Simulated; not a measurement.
Run report: IrAs3, band-structure calculation (part 2 of 2)

IrAs3 (16 atoms in the cell); DFT LDA, scalar-relativistic, plane waves, PAW, no spin polarisation; cutoff 420 eV, 6×6×6 k-mesh, Gaussian smearing of 0.01 eV. The structure derives from an entry of the Crystallography Open Database.

Geometry of the input (Å; fractional positions):
```
-4.2172  4.2172  4.2172
4.2172  -4.2172  4.2172
4.2172  4.2172  -4.2172
As 0.4938  0.1459  0.3479
As 0.7980  0.1459  0.6521
As 0.5062  0.8541  0.6521
As 0.2020  0.8541  0.3479
As 0.3479  0.4938  0.1459
As 0.6521  0.7980  0.1459
As 0.6521  0.5062  0.8541
As 0.3479  0.2020  0.8541
As 0.1459  0.3479  0.4938
As 0.1459  0.6521  0.7980
As 0.8541  0.6521  0.5062
As 0.8541  0.3479  0.2020
Ir 0.5000  0.5000  0.5000
Ir -0.0000  -0.0000  0.5000
Ir 0.5000  0.0000  0.0000
Ir 0.0000  0.5000  -0.0000
```

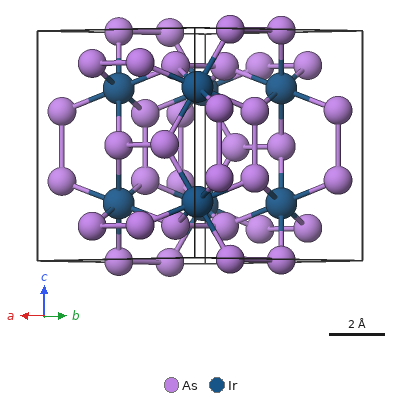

The input geometry (ball-and-stick view of the cell 2 times as large as that of the calculation, set on its symmetry axes, seen at an oblique angle).

Output, continued:
```
  k-point 1: bands = ["-78.8418", "-78.8418", "-78.8418", "-78.8418", "-35.7576", "-35.7576", "-35.7575", "-35.7563", "-35.7563", "-35.7562", "-35.7548", "-35.7547", "-35.5961", "-35.5961", "-35.5959", "-35.5944", "-22.5866", "-22.5863", "-22.5829", "-22.5479", "-22.5479", "-22.5479", "-22.5453", "-22.5452", "-22.5422", "-22.5166", "-22.5166", "-22.5166", "-22.5137", "-22.5137", "-22.5137", "-22.5001", "-22.5000", "-22.5000", "-22.4816", "-22.4816", "-22.4816", "-22.4794", "-22.4793", "-22.4792",
      "-22.4775", "-22.4773", "-22.4773", "-22.4635", "-22.4634", "-22.4630", "-22.4627", "-22.4626", "-22.4618", "-22.4604", "-22.4601", "-22.4590", "-22.4428", "-22.4423", "-22.4419", "-22.4419", "-22.4417", "-22.4400", "-22.4388", "-22.4388", "-22.4387", "-22.4372", "-22.4372", "-22.4369", "-22.4301", "-22.4269", "-22.4267", "-22.4183", "-22.4181", "-22.4180", "-22.4133", "-22.4133", "-22.4131", "-22.4089", "-22.4087", "-22.4086", "-1.1978", "0.4130", "0.4887", "1.8670",
      "1.9769", "2.1345", "2.1983", "2.3317", "2.4987", "3.3029", "3.4317", "3.4807", "6.9726", "7.0034", "7.3667", "7.6171", "7.6394", "7.6526", "7.9057", "8.2677", "8.3414", "8.3448", "8.9218", "9.4173", "9.5258", "9.7380", "9.9862", "10.1086", "10.1570", "10.2265", "10.3315", "10.3471", "10.6048", "10.9320", "10.9353", "10.9972", "11.0323", "11.1966", "11.3388", "11.5021", "11.6925", "11.6926", "12.0154", "12.1263",
      "12.2403", "12.2494", "12.6089", "13.3987", "14.4267", "14.5513", "14.7365", "14.8241", "15.0186", "15.1859", "15.2399", "15.4132", "16.4369", "16.7899", "16.9049", "17.1989", "17.2648", "17.5655", "18.0231", "18.2672", "18.3377", "18.5939", "19.1576", "19.5444", "19.6234", "19.7725", "19.8067", "20.0790", "20.1427", "20.3893", "20.5410", "20.7495", "20.9061", "21.2887", "21.6888", "21.7361", "21.9588", "22.4215", "22.6966", "22.9337",
      "23.4592", "23.8888", "23.9903", "24.0113"]
  k-point 2: bands = ["-78.8418", "-78.8418", "-78.8418", "-78.8418", "-35.7574", "-35.7574", "-35.7569", "-35.7565", "-35.7565", "-35.7559", "-35.7554", "-35.7550", "-35.5961", "-35.5961", "-35.5956", "-35.5947", "-22.5866", "-22.5857", "-22.5834", "-22.5483", "-22.5482", "-22.5482", "-22.5449", "-22.5444", "-22.5425", "-22.5170", "-22.5170", "-22.5169", "-22.5141", "-22.5141", "-22.5140", "-22.5003", "-22.5002", "-22.5001", "-22.4815", "-22.4813", "-22.4812", "-22.4798", "-22.4797", "-22.4796",
      "-22.4766", "-22.4766", "-22.4764", "-22.4634", "-22.4632", "-22.4629", "-22.4620", "-22.4620", "-22.4612", "-22.4611", "-22.4606", "-22.4588", "-22.4426", "-22.4421", "-22.4413", "-22.4408", "-22.4398", "-22.4396", "-22.4392", "-22.4392", "-22.4385", "-22.4374", "-22.4373", "-22.4357", "-22.4312", "-22.4291", "-22.4284", "-22.4194", "-22.4186", "-22.4185", "-22.4141", "-22.4139", "-22.4138", "-22.4078", "-22.4077", "-22.4074", "-0.9124", "0.0914", "0.4669", "1.5499",
      "1.7794", "1.8930", "2.1588", "2.2628", "2.5425", "3.6742", "3.8927", "3.9121", "6.9260", "7.0874", "7.4859", "7.6332", "7.7163", "7.7742", "8.1175", "8.2529", "8.4193", "8.4605", "8.5846", "9.0795", "9.2613", "9.5933", "9.6023", "9.6980", "10.0381", "10.3181", "10.3935", "10.5951", "10.7177", "10.7781", "10.8863", "11.1042", "11.1245", "11.2016", "11.2183", "11.3539", "11.6988", "11.7254", "12.0214", "12.1687",
      "12.3211", "12.3363", "12.3859", "12.8149", "14.5019", "14.6287", "14.9751", "15.0493", "15.3416", "15.6865", "15.8937", "16.0218", "16.3932", "16.6011", "16.6449", "16.8494", "17.1809", "17.5764", "17.7167", "17.8599", "18.3937", "18.4599", "18.4689", "18.6517", "19.2710", "19.6810", "19.8641", "20.1099", "20.3688", "20.4605", "21.1295", "21.1488", "21.4306", "21.6038", "22.0054", "22.3228", "22.5521", "22.6481", "22.8389", "23.2049",
      "23.3129", "23.6729", "23.8197", "23.8257"]
  k-point 17: bands = ["-78.8418", "-78.8418", "-78.8418", "-78.8417", "-35.7582", "-35.7582", "-35.7565", "-35.7565", "-35.7565", "-35.7551", "-35.7551", "-35.7551", "-35.5970", "-35.5952", "-35.5952", "-35.5952", "-22.5882", "-22.5834", "-22.5834", "-22.5489", "-22.5489", "-22.5489", "-22.5447", "-22.5423", "-22.5423", "-22.5179", "-22.5179", "-22.5179", "-22.5147", "-22.5147", "-22.5147", "-22.5004", "-22.5004", "-22.5004", "-22.4812", "-22.4812", "-22.4812", "-22.4805", "-22.4805", "-22.4805",
      "-22.4743", "-22.4743", "-22.4743", "-22.4651", "-22.4651", "-22.4651", "-22.4611", "-22.4611", "-22.4611", "-22.4596", "-22.4582", "-22.4582", "-22.4440", "-22.4421", "-22.4421", "-22.4387", "-22.4387", "-22.4387", "-22.4373", "-22.4373", "-22.4373", "-22.4332", "-22.4332", "-22.4331", "-22.4331", "-22.4331", "-22.4327", "-22.4212", "-22.4212", "-22.4212", "-22.4164", "-22.4164", "-22.4164", "-22.4057", "-22.4057", "-22.4057", "-0.0732", "-0.0732", "0.7879", "0.8512",
      "0.8512", "0.8512", "2.4265", "2.4265", "2.4265", "4.4793", "4.4793", "4.4793", "7.3313", "7.3313", "7.3313", "7.7488", "7.8713", "7.8713", "7.8713", "8.1643", "8.7052", "8.7052", "9.1823", "9.1823", "9.8602", "9.8602", "9.8602", "10.1182", "10.3171", "10.3171", "10.4169", "10.4169", "10.4169", "10.4982", "10.4982", "10.4982", "10.7182", "10.7182", "10.7182", "11.0439", "11.0439", "11.1484", "11.5002", "11.5002",
      "11.5002", "11.9072", "11.9072", "11.9072", "14.9114", "14.9114", "14.9114", "15.3814", "15.3814", "15.3814", "16.6577", "16.6577", "16.6577", "17.1211", "17.1211", "17.1211", "17.5781", "18.2525", "18.2525", "18.2525", "18.5250", "18.5250", "18.5250", "19.6194", "19.6194", "19.6194", "19.8332", "20.5025", "20.5025", "20.6721", "20.6721", "21.8494", "21.8494", "21.8494", "22.1556", "22.1556", "22.6685", "22.6685", "22.6685", "22.7909",
      "23.1216", "23.1216", "23.1216", "24.3565"]
--- Löwdin populations: 16 sites ---
  site symbol       q [e]
     0     As     15.0321
     1     As     15.0321
     2     As     15.0321
     3     As     15.0321
     4     As     15.0321
     5     As     15.0321
     6     As     15.0321
     7     As     15.0321
     8     As     15.0321
     9     As     15.0321
    10     As     15.0321
    11     As     15.0321
    12     Ir     16.6487
    13     Ir     16.6487
    14     Ir     16.6487
    15     Ir     16.6487
  spilling = 0.004116 (of n_electrons = 248.000000)
```

File populations.tsv:
```
# site	symbol	l	j	q
# orbitals = lowdin
# n_electrons = 248.000000
# spilling = 0.004116
0	As	0_4S	-	1.683908
0	As	1_4P	-	3.349543
0	As	2_3D	-	9.998605
1	As	0_4S	-	1.683908
1	As	1_4P	-	3.349543
1	As	2_3D	-	9.998605
2	As	0_4S	-	1.683908
2	As	1_4P	-	3.349543
2	As	2_3D	-	9.998605
3	As	0_4S	-	1.683908
3	As	1_4P	-	3.349543
3	As	2_3D	-	9.998605
4	As	0_4S	-	1.683908
4	As	1_4P	-	3.349543
4	As	2_3D	-	9.998605
5	As	0_4S	-	1.683908
5	As	1_4P	-	3.349543
5	As	2_3D	-	9.998605
6	As	0_4S	-	1.683908
6	As	1_4P	-	3.349543
6	As	2_3D	-	9.998605
7	As	0_4S	-	1.683908
7	As	1_4P	-	3.349543
7	As	2_3D	-	9.998605
8	As	0_4S	-	1.683908
8	As	1_4P	-	3.349543
8	As	2_3D	-	9.998605
9	As	0_4S	-	1.683908
9	As	1_4P	-	3.349543
9	As	2_3D	-	9.998605
10	As	0_4S	-	1.683908
10	As	1_4P	-	3.349543
10	As	2_3D	-	9.998605
11	As	0_4S	-	1.683908
11	As	1_4P	-	3.349543
11	As	2_3D	-	9.998605
12	Ir	0_5S	-	1.977796
12	Ir	0_6S	-	0.668201
12	Ir	1_5P	-	5.991456
12	Ir	2_5D	-	8.011212
13	Ir	0_5S	-	1.977796
13	Ir	0_6S	-	0.668201
13	Ir	1_5P	-	5.991456
13	Ir	2_5D	-	8.011212
14	Ir	0_5S	-	1.977796
14	Ir	0_6S	-	0.668201
14	Ir	1_5P	-	5.991456
14	Ir	2_5D	-	8.011212
15	Ir	0_5S	-	1.977796
15	Ir	0_6S	-	0.668201
15	Ir	1_5P	-	5.991456
15	Ir	2_5D	-	8.011212
```

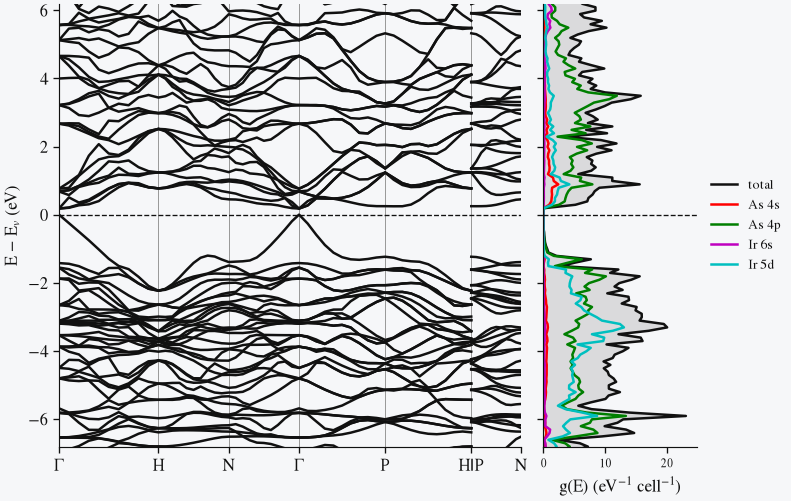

Band structure along Γ–H–N–Γ–P–H|P–N and density of states (projected on Löwdin-orthogonalised atomic shells), with energies from the valence-band top. There is a gap of 0.18 eV on this path, direct, at Γ.

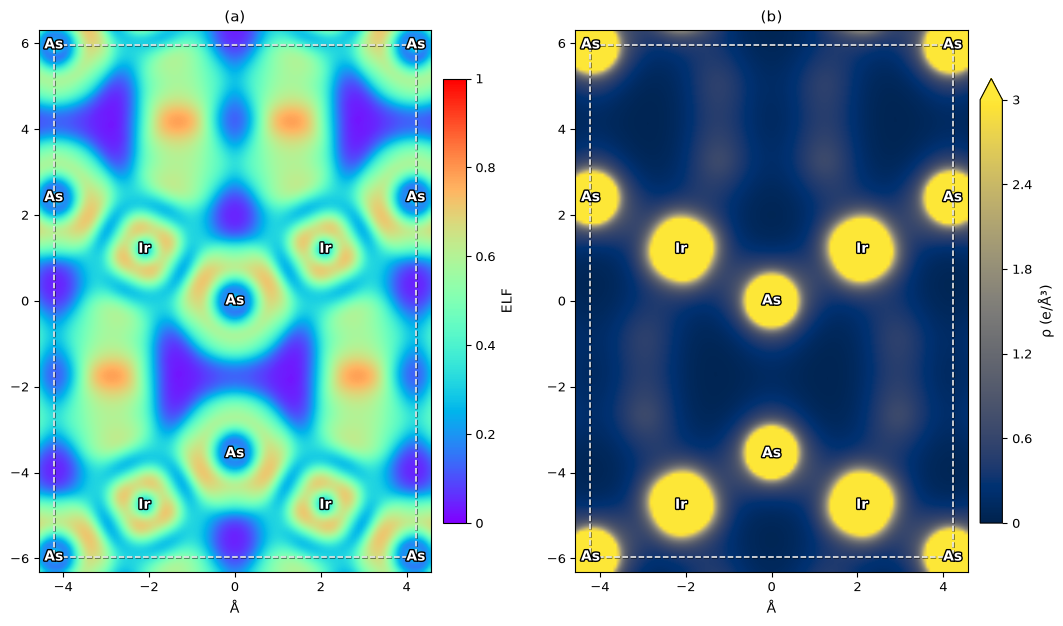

(a) electron localisation function; (b) valence charge density (pseudo) on the (11̄0) plane of the conventional cell. As–Ir (2.43 Å): ρ is about 0.64 e/Å³ halfway; the ELF is about 0.45 at the midpoint. Away from the nuclei the density in this plane falls to 0.05 e/Å³ at its lowest. The strong features right at Ir lie inside the PAW spheres (semicore, d or f shells) and say nothing about bonding. The fields are those of the smooth PAW valence density.

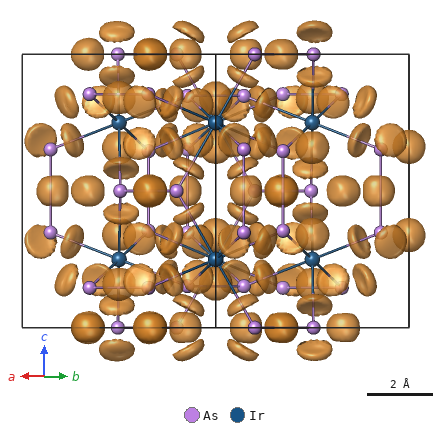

Isosurface of the ELF at 0.65 (orange), seen along [110]. Core shells and regions of very low density are left out. Sticks mark near contacts. The outline is the cell set on symmetry axes. Profiles from the grid: As–Ir (2.43 Å): the ELF is about 0.45 at the midpoint. As–As (2.46 Å): the ELF peaks at about 0.80 between the atoms (a covalent bond).

The LDA single point behind this (16 atoms in its input) took 2.2 min of wall time on 4 threads of Intel Xeon at 2.5 GHz (Skylake/Cascade Lake), with a peak memory of 2.4 GiB. The command was `dft run input.yaml --threads 4 --pin off --max-ram 10240MiB --backend cpu --events-out ev --progress --plain --runs-dir out`. The host was shared, so the time is rough. The program was a development build.
